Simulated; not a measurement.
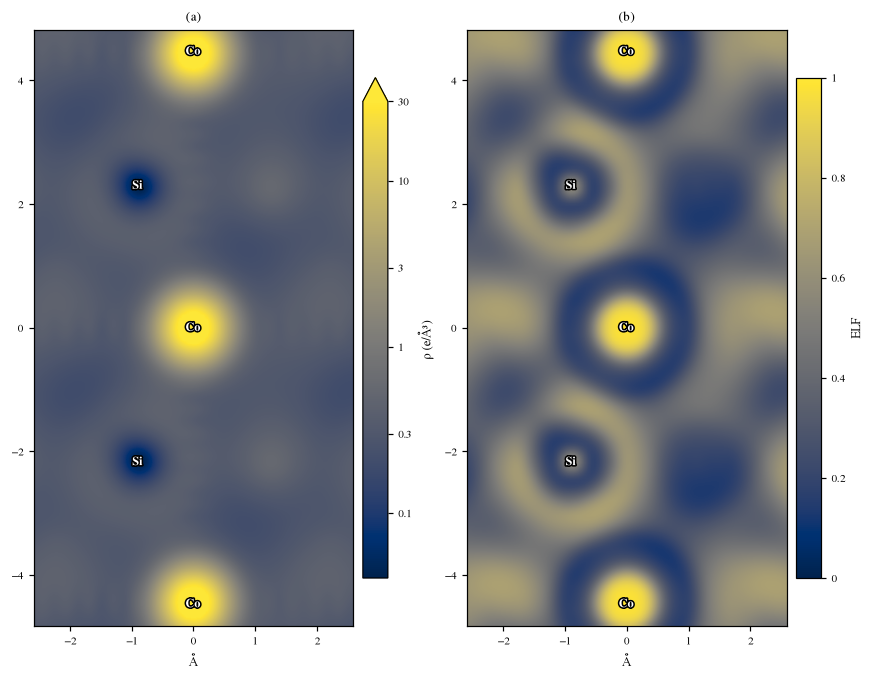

The picture shows: CoSi. (a) valence charge density (pseudo); (b) electron localisation function on the (100) plane of the conventional cell.

Space group P2₁3; changed on purpose from its base cell (volume × 1.06, shape and atoms relaxed); computed pressure about −12 GPa in this cell; computed without spin polarisation.

Computed with an electronic-structure code, DFT r2SCAN, scalar-relativistic, plane waves, PAW.

In a PAW calculation such maps are meaningful between the atoms, not at the nuclei.

Describe what can be read from this map.

Answer. Atoms in the plane: Co and Si. Atoms just off the plane (Si, 0.9 Å away) can leave unmarked features too. Co–Si (2.35 Å): ρ is about 0.46 e/Å³ halfway; the ELF peaks at about 0.70 in the valence shell of Si, 0.9 Å from its nucleus, and is about 0.50 at the midpoint. Co–Si (2.47 Å): the density is about 0.39 e/Å³ at the midpoint; the ELF peaks at about 0.70 in the valence shell of Si, 0.9 Å from its nucleus, and is about 0.50 at the midpoint. Between the atoms the lowest density in this plane is 0.2 e/Å³. The features right at Co lie inside the PAW spheres, where the map follows smoothed inner orbitals and isn't to be read closely.

Timing: a run of the r2SCAN relaxation behind this (8 atoms in its input) took 1.8 min (wall time) on 2 threads of Arm Neoverse V2, with a peak memory of 0.69 GiB. The command was `dft run input.yaml --threads 2 --pin off --max-ram 5120MiB --backend cpu --events-out ev --progress --plain --runs-dir out`. The host was shared, so the time is rough. The program was a development build.
